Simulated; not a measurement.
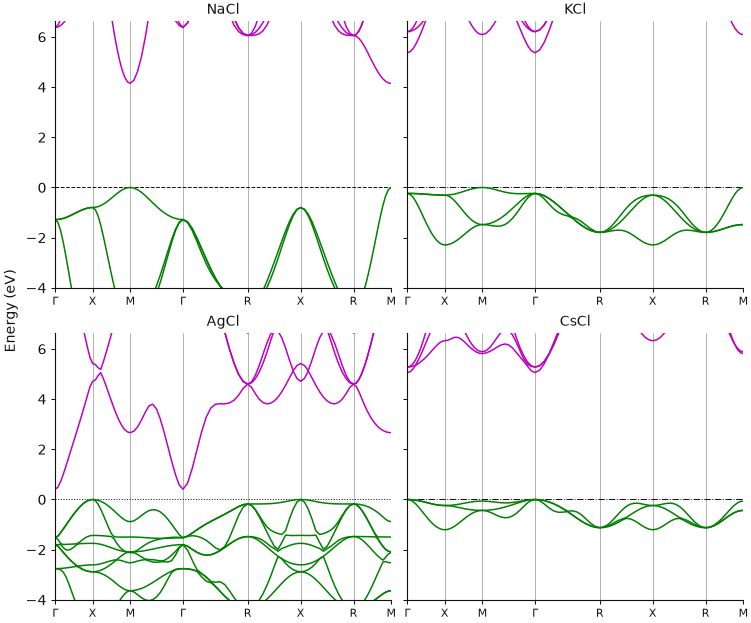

Band structures of four compounds with space group Pm-3m and 2 atoms in the cell that differ in one element, each in its own cell. Zero is the valence-band top, or the Fermi level for a metal. Level of theory: DFT, PBEsol, PAW with the program's default frozen-core files, scalar-relativistic, no spin polarisation.

Q: How do the gaps compare?

A: Gaps along the path: NaCl 4.15 eV (direct), at 11.7 Å³ per atom; KCl 5.37 eV (indirect), at 24.0 Å³ per atom; AgCl 0.41 eV (indirect), at 20.2 Å³ per atom; CsCl 5.06 eV (direct), at 35.0 Å³ per atom.

Run times: 4 timed runs behind this (inputs of 2 atoms) took 8.8 to 11 s of wall time each, on one thread of various Arm Neoverse and Intel Xeon processors. The hosts were shared, and the program was a development build.
